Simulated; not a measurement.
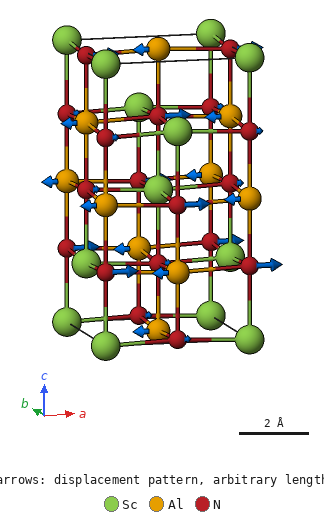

One vibrational mode of crystalline ScAlN2 at the zone centre. The blue arrows give the relative displacements of the atoms. The picture is a ball-and-stick view of the conventional cell (2 times the calculation's cell), seen slightly off an axis. Lengths and directions refer to the drawn axes.

The calculation used DFT PBEsol, scalar-relativistic, plane waves, PAW.

The input:
```yaml
crystal:
  lattice:
    - [-2.1748475949, 2.1748475949, 4.1732326356]
    - [2.1748475949, -2.1748475949, 4.1732326356]
    - [2.1748475949, 2.1748475949, -4.1732326356]
  atoms:
    - { symbol: Sc, position: [0.75, 0.25, 0.5] }
    - { symbol: Sc, position: [0.0, 0.0, 0.0] }
    - { symbol: Al, position: [0.25, 0.75, 0.5] }
    - { symbol: Al, position: [0.5, 0.5, 0.0] }
    - { symbol: "N", position: [0.4885064509, 0.9885064509, 0.5] }
    - { symbol: "N", position: [0.2614935491, 0.2614935491, 0.0] }
    - { symbol: "N", position: [0.0114935491, 0.5114935491, 0.5] }
    - { symbol: "N", position: [0.7385064509, 0.7385064509, 0.0] }
basis:
  ecutwfc: 420
kpoints:
  mp_grid: { grid: [10, 10, 10] }
hamiltonian:
  xc: pbesol
scf:
  occupations: { method: gaussian, width: 0.05 }
output:
  eigenvalues: true
phonons:
  method: fd
  supercell: [1, 1, 1]
  amplitude: 0.02
  eigenvectors: true
  dielectric: false
```

Run as
```bash
dft run input.yaml --threads 2 --pin off --max-ram 5120MiB --backend cpu --events-out ev --progress --plain --runs-dir out
```

Frequencies are those without the non-analytic (LO–TO) term.

> Describe the mode and give its frequency.

This is the E_u mode (doubly degenerate; one member of the set is drawn) at 163 cm⁻¹, the lowest optical level, infrared-active by symmetry. The Sc atoms hardly move; all motion is along a; the kinetic energy is shared as N 58 %, Al 42 %.

Time and hardware: the PBEsol phonon run behind this needed 2 min of wall time on 2 threads of Intel Xeon Platinum 8488C (Sapphire Rapids), with a peak memory of 0.91 GiB. The host was shared, so the time is rough. The program was a development build.
